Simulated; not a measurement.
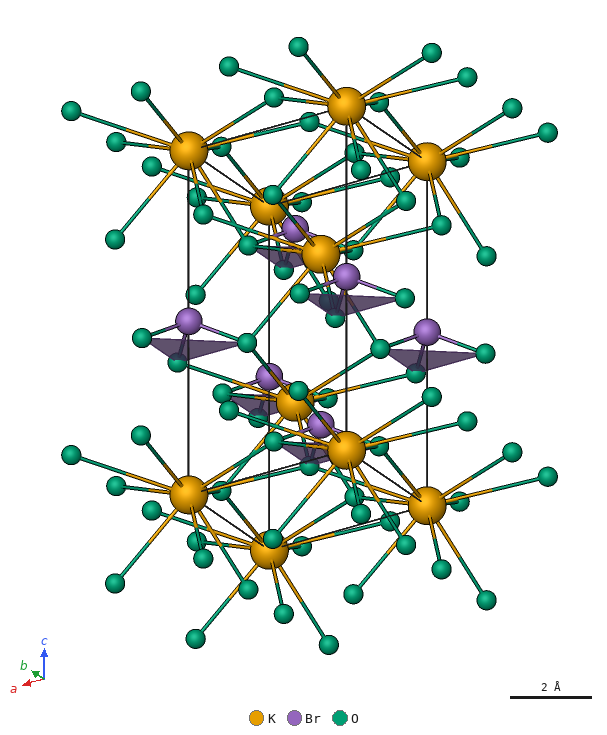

Shown here is a polyhedral view of the crystal, taken from a general direction. Lines trace the edges of the conventional unit cell. Some atoms of the next cells are drawn as well. Cell: a = 6.051 Å, b = 6.051 Å, c = 8.852 Å, α = 90.00°, β = 90.00°, γ = 120.00°.

Description:

- It has the composition KBrO3.
- The symmetry is that of R3m (No. 160), on a rhombohedral (trigonal R) lattice.
- There are 15 atoms in the cell: 3 K, 3 Br, 9 O.
- Neighbours within bonding distance: K 9, Br 3 and O 4.

The structure was taken from a structure as deposited in the Crystallography Open Database. Earlier steps of the study may have refined or changed the cell and positions. It went into a calculation with the program.

The PBE single point behind this (5 atoms in its input) took 1.7 min on one thread of Intel Xeon Platinum 8259CL (Skylake/Cascade Lake). The host was shared, so the time is rough. The program was a development build.
